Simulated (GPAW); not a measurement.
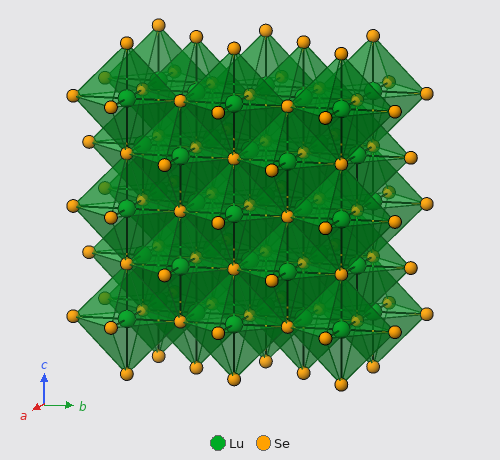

Polyhedra are drawn about Lu (bonds: Lu–Se below 3.1 Å); other atoms are plain spheres.

System LuSe (space group Fm-3m, No. 225); source of the atomic positions: an entry of the Crystallography Open Database, as set up for an electronic-structure calculation.

Sharing among the drawn polyhedra:

```csv
site,polyhedron,corner-sharing neighbours,edge-sharing,face-sharing,bond (Å)
Lu,LuSe6 octahedron,6,12,0,2.79
```

They form a three-dimensional framework of corner- and edge-sharing octahedra.

A run of the PBE single point behind this (2 atoms in its input) took 34 s on one thread of Intel Xeon Platinum 8488C (Sapphire Rapids). The host was shared with other jobs, which can slow a run.
